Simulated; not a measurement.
# Calculations on NbN

### Vibrations

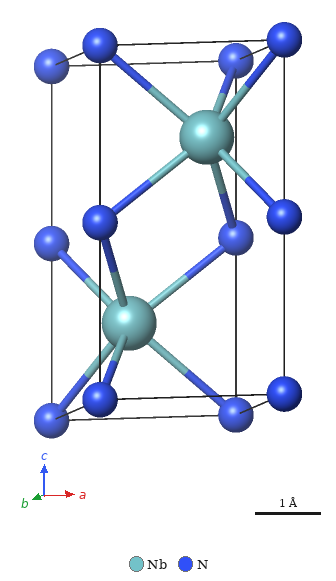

Normal modes of crystalline NbN relaxed at 15 GPa, space group P6₃/mmc (No. 194), at the zone centre. The picture is a ball-and-stick view of the cell of the calculation, seen from a free direction.

Level of theory: DFT PBE, scalar-relativistic, plane waves, PAW. Settings: plane-wave cutoff 420 eV; k-point mesh 18 × 18 × 8; occupations fermi dirac; smearing width 0.15 eV; target pressure 15 GPa; no spin polarisation.

The frequencies depend somewhat on the k-mesh and the smearing.

Q: List the optical modes.

A: The calculation's cell holds 4 atoms, so there are 9 optical modes, in 6 levels. The optical modes span E₂g + B₁g + E₁u + E₂u + A₂u + B₂u. No level is unstable.

```json
{"level": "1", "symmetry": "E₂g", "frequency (cm⁻¹)": "185", "activity": "Raman-active"}
{"level": "2", "symmetry": "B₁g", "frequency (cm⁻¹)": "352", "activity": "silent"}
{"level": "3", "symmetry": "E₁u", "frequency (cm⁻¹)": "478", "activity": "infrared-active"}
{"level": "4", "symmetry": "E₂u", "frequency (cm⁻¹)": "506", "activity": "silent"}
{"level": "5", "symmetry": "A₂u", "frequency (cm⁻¹)": "655", "activity": "infrared-active"}
{"level": "6", "symmetry": "B₂u", "frequency (cm⁻¹)": "682", "activity": "silent"}
```

In this calculation the crystal has no gap, so free carriers would screen its infrared response.

The modes drawn as arrows (one member of each degenerate set):

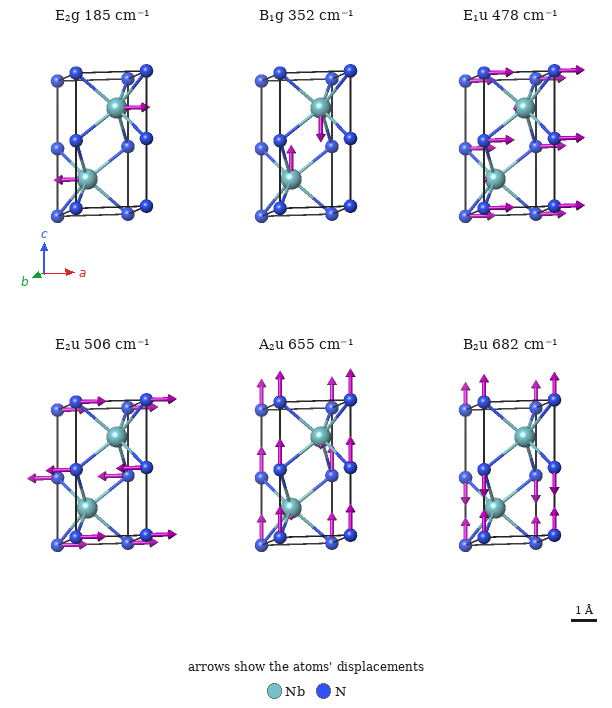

### Vibrations

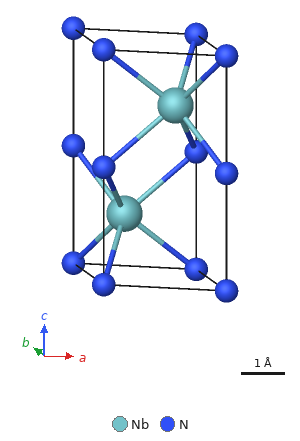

Normal modes of solid NbN relaxed at 3 GPa, space group P6₃/mmc (No. 194), at the zone centre. Style: ball-and-stick. Shown: the cell of the calculation, slightly off an axis.

Theory: DFT PBE, scalar-relativistic, plane waves, PAW. (plane-wave cutoff 420 eV; k-point mesh 18 × 18 × 8; occupations fermi dirac; smearing width 0.15 eV; target pressure 3 GPa; no spin polarisation)

The frequencies depend somewhat on the k-mesh and the smearing.

Which optical modes does it have, at what frequencies, and is it stable there?

Answer. The calculation's cell holds 4 atoms, so there are 9 optical modes, in 6 levels. The optical modes span E₂g + B₁g + E₁u + E₂u + A₂u + B₂u. No level is unstable.

```csv
level,symmetry,frequency (cm⁻¹),activity
1,E₂g,171,Raman-active
2,B₁g,335,silent
3,E₁u,441,infrared-active
4,E₂u,473,silent
5,A₂u,614,infrared-active
6,B₂u,645,silent
```

In this calculation the crystal has no gap, so free carriers would screen its infrared response.

The displacement patterns (one member of each degenerate set):

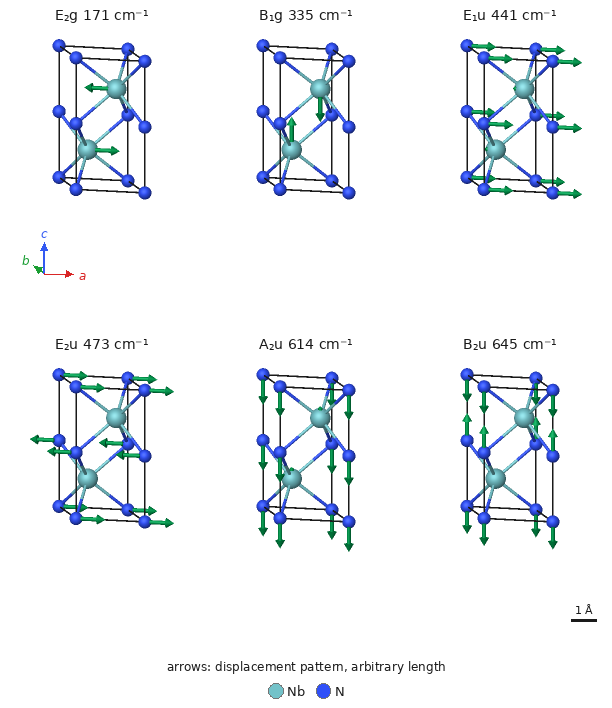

### One mode

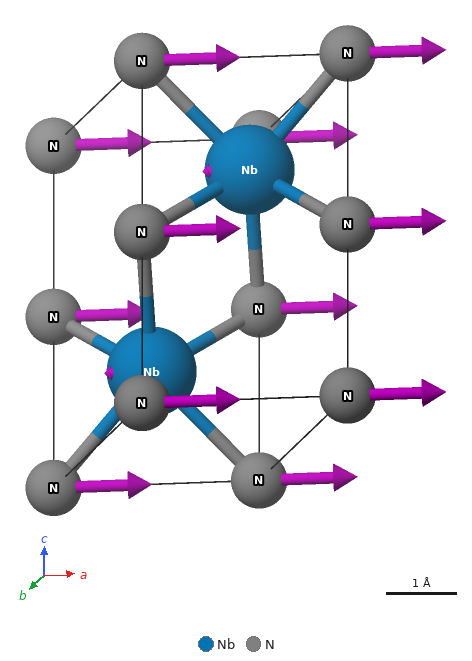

One vibrational mode of a crystal of NbN relaxed at 8 GPa at the zone centre. The purple arrows are the displacements of the atoms (eigenvector over the root of the mass), of arbitrary overall length and sign. The picture is a ball-and-stick view of the cell of the calculation, seen from a free direction.

These are results of an electronic-structure code, DFT PBE, scalar-relativistic, plane waves, PAW, not measurements. (plane-wave cutoff 420 eV; k-point mesh 18 × 18 × 8; occupations fermi dirac; smearing width 0.15 eV; target pressure 8 GPa; no spin polarisation)

The frequencies depend somewhat on the k-mesh and the smearing.

> Describe the mode and give its frequency.

This is the E₁u mode (doubly degenerate; one member of the set is drawn) at 13.7 THz, optical level 3 of 6, counted from below, infrared-active by symmetry. The N sublattice moves against the Nb sublattice, along a; the kinetic energy is shared as N 87 %, Nb 13 %. In this calculation the crystal has no gap, so free carriers would screen its infrared response.

Cost: 3 timed runs behind this (PBE phonon) took 3.2 to 3.7 min of wall time each, on one thread of Intel Xeon Platinum 8488C (Sapphire Rapids). Launch command: `dft run input.yaml --threads 1 --pin off --max-ram 3072MiB --backend cpu --events-out ev --progress --plain --runs-dir out`. The hosts were shared with other jobs. The program was a development build.
